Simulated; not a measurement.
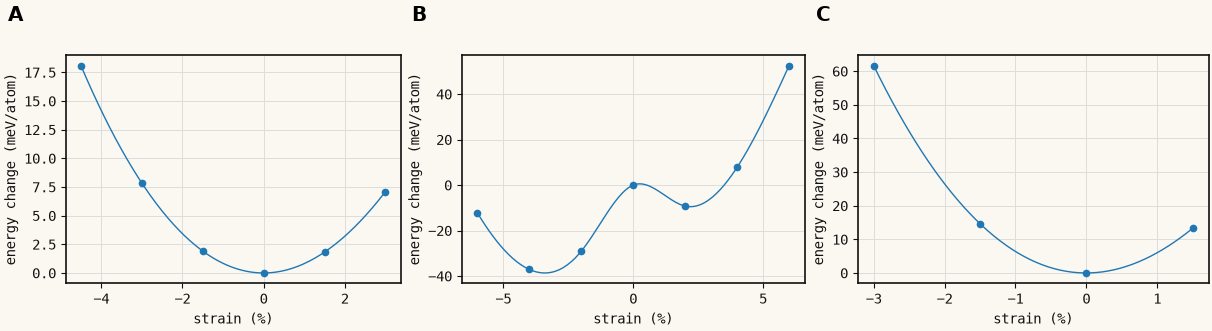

Each panel shows the energy change against strain for one of these solids: AlIn₂N₃, Cmc2_1 (No. 36), 13.6 Å³/atom, strain kind isotropic; HfO₂, P4_2/nmc (No. 137), 11.1 Å³/atom, strain kind uniaxial a; TaRu, Pm-3m (No. 221), 15.7 Å³/atom, strain kind biaxial ab.

How it was computed, with an electronic-structure code: energy, stress and cell of a relaxed crystal along a series of strains, atoms and what the cell freedom names relaxed within the symmetry; stress is positive in compression; plane waves with PAW datasets, Γ-centred k mesh; energies extrapolated to zero smearing. Level: r2SCAN, no spin polarisation.

### Which panel belongs to which solid?

A is HfO₂ (energy change from 0.00 meV/atom to 18.08 meV/atom); B is TaRu (energy change from −37.09 meV/atom to 52.48 meV/atom); C is AlIn₂N₃ (energy change from 0.00 meV/atom to 61.63 meV/atom).

For TaRu, limits of the calculation: given cell is unstable to this strain.

Run times: 17 timed runs behind this (inputs of 2 to 12 atoms) needed 4.4 s to 4.5 min of wall time each (median 1.8 min), on 1 to 2 threads of various AMD EPYC and Intel Xeon processors. The hosts were shared, so the times are rough. The program was a development build.
